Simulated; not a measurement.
Given this structure:

```cif
data_structure
_symmetry_space_group_name_H-M 'P 63/m m c'
_symmetry_Int_Tables_number 194
_cell_length_a 2.5122
_cell_length_b 2.5122
_cell_length_c 8.3432
_cell_angle_alpha 90.000
_cell_angle_beta 90.000
_cell_angle_gamma 120.000
_cell_volume 45.60
loop_
_atom_site_label
_atom_site_type_symbol
_atom_site_symmetry_multiplicity
_atom_site_Wyckoff_symbol
_atom_site_fract_x
_atom_site_fract_y
_atom_site_fract_z
_atom_site_occupancy
B1 B 2 c 0.33333 0.66667 0.25000 1
N1 N 2 d 0.33333 0.66667 0.75000 1
```

**Work out the structure from the coordinates.**

The material is BN. Space group: P6_3/mmc (No. 194). Lattice: primitive hexagonal. One cell contains 2 B, 2 N, 4 atoms in all. The polyhedra are BN3 triangles; they share corners. B is linked to three N in a trigonal planar arrangement at 1.45 Å. N is linked to three B in a trigonal planar arrangement at 1.45 Å. The contacts within bonding distance build BN layers parallel to (001).

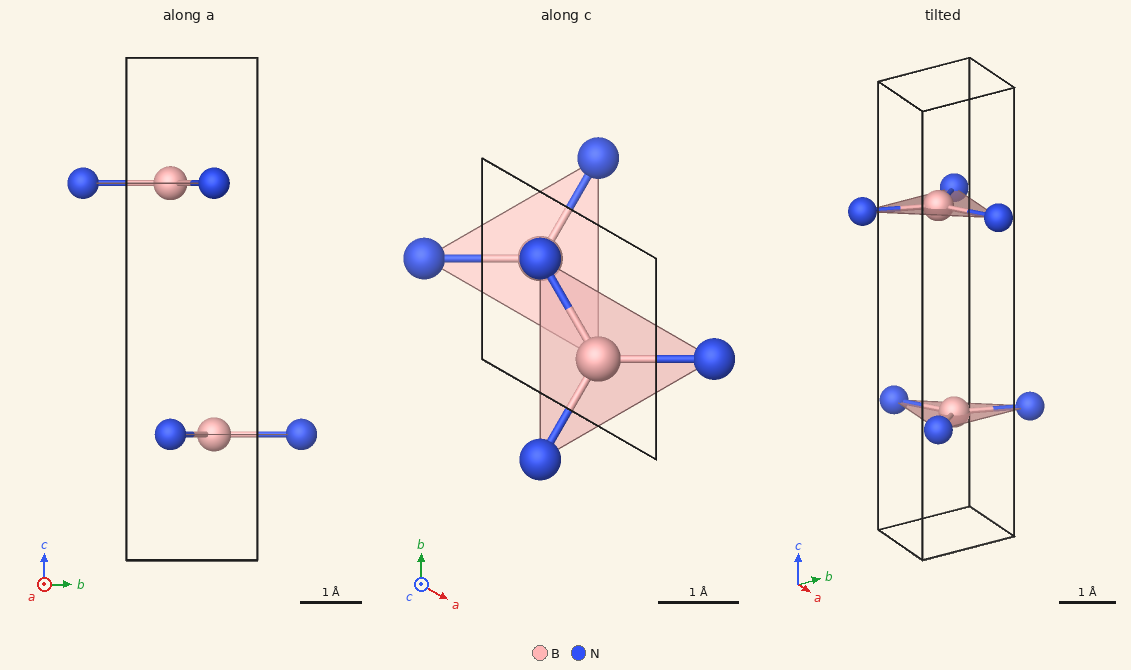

Figure: polyhedral view along the a axis, along the c axis and slightly off an axis. The edges of the conventional unit cell are marked. Some neighbours outside the box are added.

The initial geometry was a structure listed in the Materials Project. It is drawn as it came out of a relaxation with the program, DFT PBE, scalar-relativistic, plane waves, PAW.

Timing: a run of the PBE cell relaxation behind this (4 atoms in its input) needed 11 s of wall time on 4 threads of Arm Neoverse V1, with a peak memory of 0.34 GiB. Launch command: `dft run input.yaml --threads 4 --pin off --max-ram 8192MiB --backend cpu --events-out ev --progress --plain --runs-dir out`. The host was shared with other jobs. The program was a development build.
